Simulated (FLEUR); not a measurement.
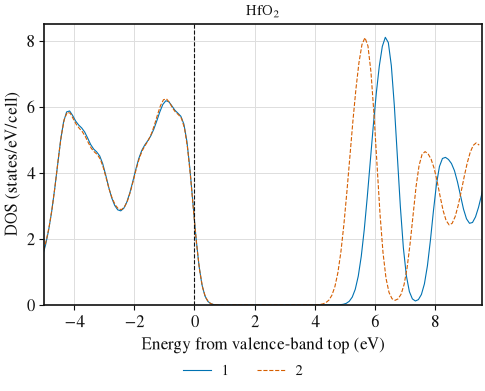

Total densities of states of HfO₂, space group P4_2/nmc (No. 137), 6 atoms in the cell (a = 3.558 Å, c = 5.172 Å (tetragonal axes)), by two methods on the same cell. The DOS curves are built from the levels of the k mesh with Gaussians 0.55 eV wide, which also blur the band edges; ripples of that width can come from the mesh. Each is counted from its own valence-band top.

**Which curve is which? The methods: LDA, r2SCAN.**

1 is r2SCAN; 2 is LDA. r2SCAN gives a gap of 5.30 eV and LDA gives a gap of 4.55 eV.

Settings. r2SCAN: all-electron, no spin polarisation, no spin-orbit coupling, 8×8×5 k mesh, Fermi-Dirac smearing of 0.05 eV (FLEUR). LDA: all-electron, no spin polarisation, no spin-orbit coupling, 8×8×5 k mesh, Fermi-Dirac smearing of 0.05 eV (FLEUR MaX-R8.1 (later development tree)).

Gaps are the smallest over all k points computed. Spin-orbit coupling is left out, which matters for Hf. LDA, GGA and most meta-GGA functionals understate gaps. The usual form of HfO2 is monoclinic. r2SCAN: the meta-GGA is that of a development version, with a GGA for the radial functions and cores and without core tails.

Wall-clock times with 6 atoms in the input: LDA band structure, 2.9 min on 4 MPI ranks of Arm Neoverse V1; r2SCAN band structure, 3.7 min on 4 MPI ranks of AMD EPYC 7R43 (Zen 3). Launch command: `inpgen -f crystal.txt -profile fastHighL; mpirun -n 4 fleur_MPI -pe_per_kpt 1; mpirun -n 4 fleur_MPI -pe_per_kpt 1 (bands)`. This isn't a like-for-like benchmark. The hosts were shared with other jobs.
